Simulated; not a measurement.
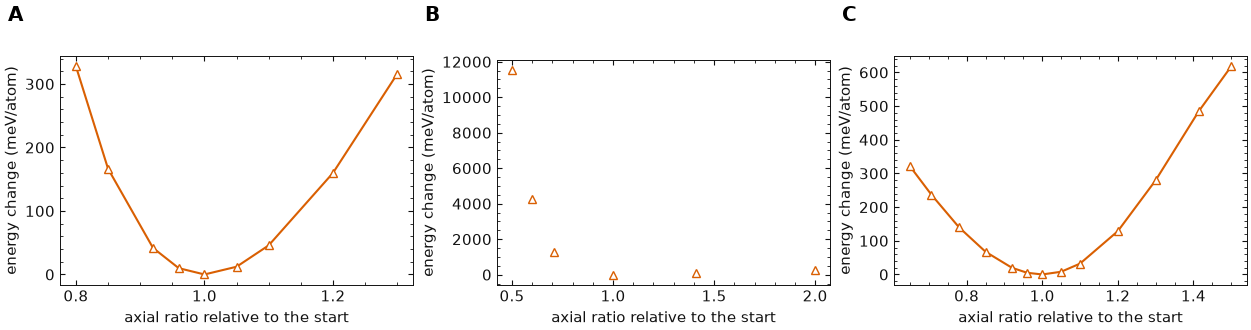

Each panel shows the energy change against relative axial ratio for one of these solids: Au, Im-3m (No. 229), 18.2 Å³/atom, path trigonal; GaAs, F-43m (No. 216), 22.6 Å³/atom, path tetragonal; ZnO, P6_3mc (No. 186), 11.9 Å³/atom, path axial.

Computed with an electronic-structure code: deformation of a crystal at fixed volume, lengths along the axis scaled against those across it, fractional coordinates fixed, by plane-wave density functional theory with PAW datasets, free energies less that of the undisturbed cell, pressure positive in compression; scalar-relativistic. Level: r2SCAN, no spin polarisation.

Question: Match the panels to the solids.

Answer: A is ZnO (energy change from 0 meV/atom to 328 meV/atom); B is Au (energy change from 0 meV/atom to 11520 meV/atom); C is GaAs (energy change from 0 meV/atom to 618 meV/atom).

For Au, limits of the calculation: atoms far too close at some points of the scan; reference crystal is not relaxed.

For GaAs, limits of the calculation: gap closes along the scan on a mesh chosen for the insulator; reference crystal is not relaxed.

For ZnO, limits of the calculation: reference crystal is not relaxed; the atomic fractions, and in a volume scan the shape, are frozen while scaling, which makes layered, chain and framework solids too stiff.

Timing: 28 of the runs behind this (r2SCAN single point) took 5.8 to 68 s of wall time each (median 15 s), on one thread of various Arm Neoverse and Intel Xeon processors. Launch command: `dft run input.yaml --threads 1 --pin off --max-ram 2560MiB --backend cpu --events-out ev --progress --plain --runs-dir out`. The hosts were shared, so the times are rough. The program was a development build.
